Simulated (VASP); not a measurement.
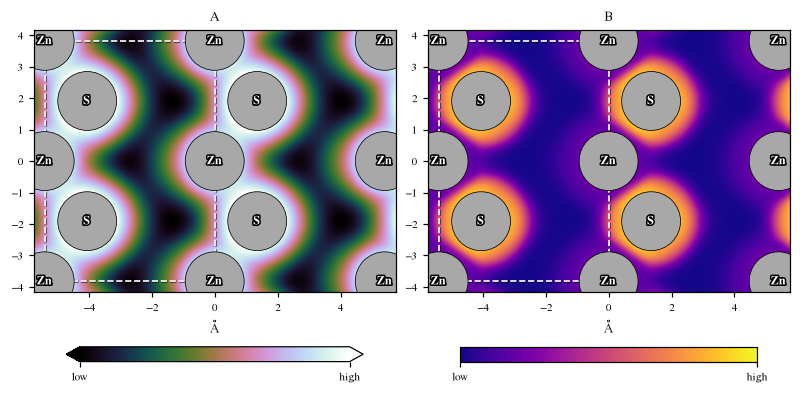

ZnS: 2 fields on the (101) plane of the conventional cell, with unlabelled colour scales. Grey discs cover the atomic cores.

Space group F-43m.

The calculation used Kohn-Sham DFT of a periodic cell, PBE, VASP PAW PBE potentials, recommended (VASP 6.6.1).

**Match the panels to the quantities (electron localisation function and valence pseudo-density).**

Panel A: valence pseudo-density. Panel B: electron localisation function. From the grid: Zn–S (2.34 Å): ρ is about 0.51 e/Å³ halfway; the ELF peaks at about 0.90 in the valence shell of S, 0.8 Å from its nucleus, and is about 0.55 at the midpoint.

The VASP run behind this (2 atoms in its input) took 18 s of wall time on one MPI rank of Intel Xeon Platinum 8488C (Sapphire Rapids). Launch command: `mpirun -np 1 vasp_std > vasp.out`. The host was shared, so the time is rough.
